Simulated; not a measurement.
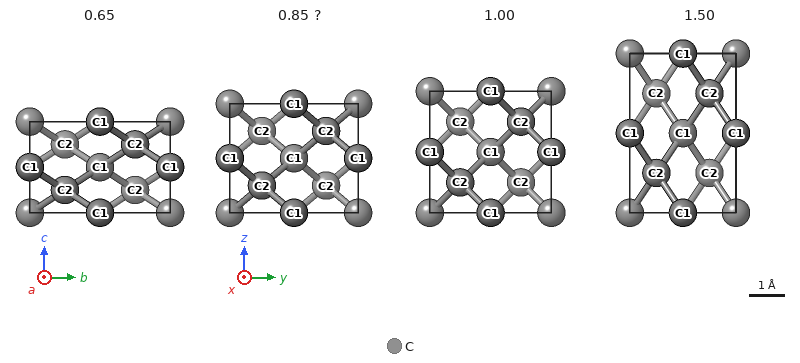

Crystalline C (Fd-3m): the ratio of the cell's length along z to its lengths across, counted as 1 for the reference, is changed at fixed volume (a tetragonal or Bain path), with the atoms kept at their fractional coordinates. x, y and z are the Cartesian axes of the input. Style: ball-and-stick. Shown: the conventional cell (4 times the calculation's cell), along the a axis. Lengths and directions refer to the drawn axes.

Computed with DFT PBE, scalar-relativistic, plane waves, PAW. Set-up: plane-wave cutoff 420 eV; k-point mesh 12 × 12 × 12; occupations gaussian; smearing width 0.05 eV; no spin polarisation. Energies (free energies at the smearing named) are counted from the cell as listed in its source, which wasn't relaxed.

| axial ratio over its reference value | ΔE (meV/atom) |
| --- | --- |
| 0.650 | 1341 |
| 0.707 | 965 |
| 0.780 | 556 |
| 0.850 | ? |
| 0.920 | 72 |
| 0.960 | 18 |
| 1.000 | 0 |
| 1.050 | 27 |
| 1.100 | 106 |
| 1.200 | 408 |
| 1.300 | 877 |
| 1.414 | 1577 |
| 1.500 | 2135 |

Fill in the missing row.

Answer. A straight line between the two neighbours gives 314 meV/atom. A cubic through the four nearest rows (0.707, 0.780, 0.920, 0.960) gives, with Lagrange weights, (−0.1370)(965) + (0.5986)(556) + (0.9231)(72) + (−0.3847)(18) = 260 meV/atom. The calculation gives 257 meV/atom, so the cubic is 3 meV/atom too high and the straight line 57 meV/atom too high, as the curve bends upwards here.

The whole profile:

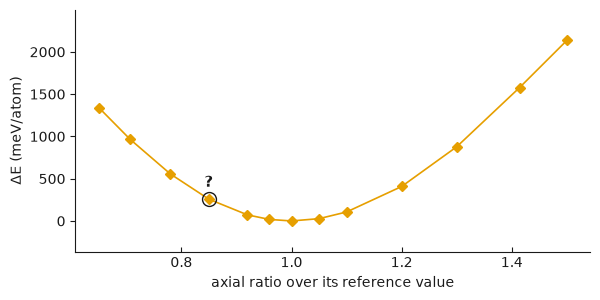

Time and hardware: 13 of the runs behind this (PBE single point; inputs of 2 atoms) took 0.91 to 1.9 s of wall time each (median 1.4 s), on one thread of Arm Neoverse V1. Launch command: `dft run input.yaml --threads 1 --pin off --max-ram 2560MiB --backend cpu --events-out ev --progress --plain --runs-dir out`. The hosts were shared, so the times are rough. The program was a development build.
